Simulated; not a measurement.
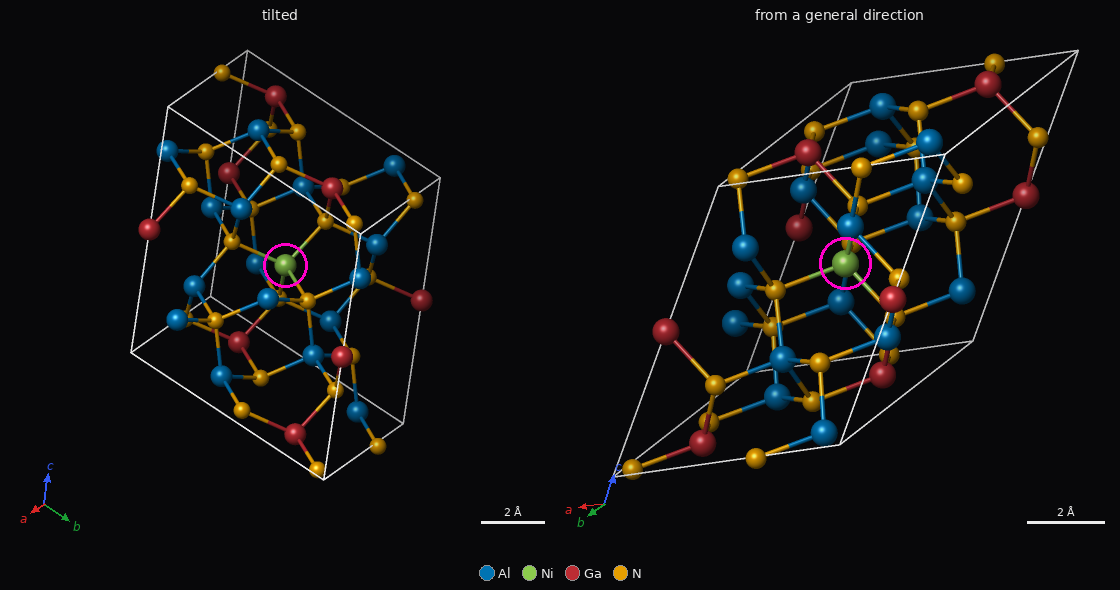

Drawn in the ball-and-stick manner and seen slightly off an axis and from a general direction. Lines trace the edges of the supercell. The host is Al$_{3}$GaN$_{4}$, in a cell of 32 sites, and the cell is neutral. A ring marks the defect's site.

What kind of defect was put in?

Answer. Nickel on a gallium site (a substitutional impurity). It is bonded to four N in a tetrahedral arrangement at about 1.9 Å.

Results below were computed with an electronic-structure code, DFT PBE, scalar-relativistic, plane waves, PAW; the settings were plane waves to 420 eV, a 2×2×2 grid in reciprocal space, Gaussian smearing of 0.01 eV, collinear spins.

Does the cell have a net magnetic moment?

Answer. Yes, 3.0 μB in the cell.

The atoms were relaxed in the host's cell with the program, DFT PBE, scalar-relativistic, plane waves, PAW.

Time and hardware: the PBE relaxation behind this (32 atoms in its input) took 54 s on 4 threads of Intel Xeon Platinum 8488C (Sapphire Rapids), with a peak memory of 1.2 GiB. The machine was shared, and the program was a development build.
